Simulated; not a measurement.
Consider TaRu (slab).

```cif
data_structure
_symmetry_space_group_name_H-M 'P 1'
_symmetry_Int_Tables_number 1
_cell_length_a 3.1737
_cell_length_b 3.1737
_cell_length_c 26.1078
_cell_angle_alpha 90.000
_cell_angle_beta 90.000
_cell_angle_gamma 90.000
_cell_volume 262.96
loop_
_atom_site_label
_atom_site_type_symbol
_atom_site_fract_x
_atom_site_fract_y
_atom_site_fract_z
_atom_site_occupancy
Ta1 Ta 0.50000 0.50000 0.29441 1
Ru1 Ru 0.00000 0.00000 0.34813 1
Ta2 Ta 0.50000 0.50000 0.40866 1
Ru2 Ru 0.00000 0.00000 0.47045 1
Ta3 Ta 0.50000 0.50000 0.53051 1
Ru3 Ru 0.00000 0.00000 0.59039 1
Ta4 Ta 0.50000 0.50000 0.65525 1
Ru4 Ru 0.00000 0.00000 0.70221 1
```

Computed without spin polarisation.

All numbers below come from DFT PBE, scalar-relativistic, plane waves, PAW.

Question: What will maps of the valence pseudo-density and electron localisation function show?

Answer: Ta–Ru (2.56 Å): ρ is about 0.52 e/Å³ halfway; the ELF is about 0.35 at the midpoint.
Ru–Ru (2.92 Å): ρ at the midpoint is about 0.31 e/Å³; the ELF is about 0.35 at the midpoint.
Ta–Ta (2.98 Å): ρ at the midpoint is about 0.3 e/Å³; the ELF is about 0.35 at the midpoint.
Ta–Ru (2.65 Å): ρ at the midpoint is about 0.43 e/Å³; the ELF is about 0.30 at the midpoint.

Question: Metal or insulator at this level of theory?

Answer: It has no gap at the Fermi level at this level of theory.

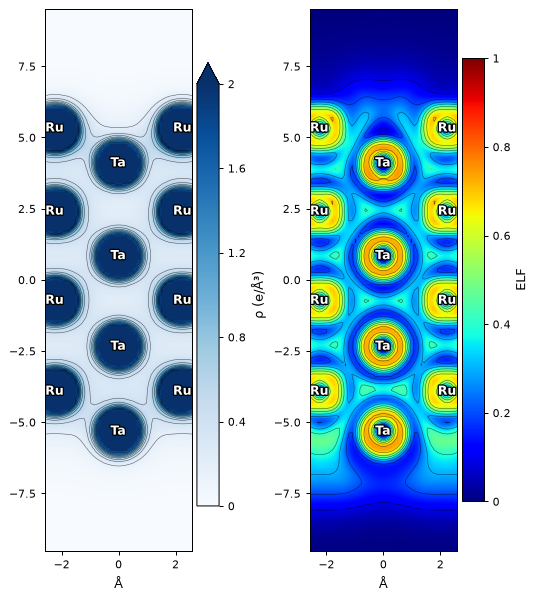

Computed valence pseudo-density and electron localisation function on the (11̄0) plane of the calculation cell, a cut from vacuum to vacuum, in this order. 

Core electrons are frozen (PAW), and the valence fields are smoothed inside the atomic spheres.

Timing: the PBE single point behind this (8 atoms in its input) took 84 s of wall time on 2 threads of Arm Neoverse V2, with a peak memory of 0.9 GiB. The command was `dft run input.yaml --threads 2 --pin off --max-ram 5120MiB --backend cpu --events-out ev --progress --plain --runs-dir out`. The host was shared with other jobs. The program was a development build.
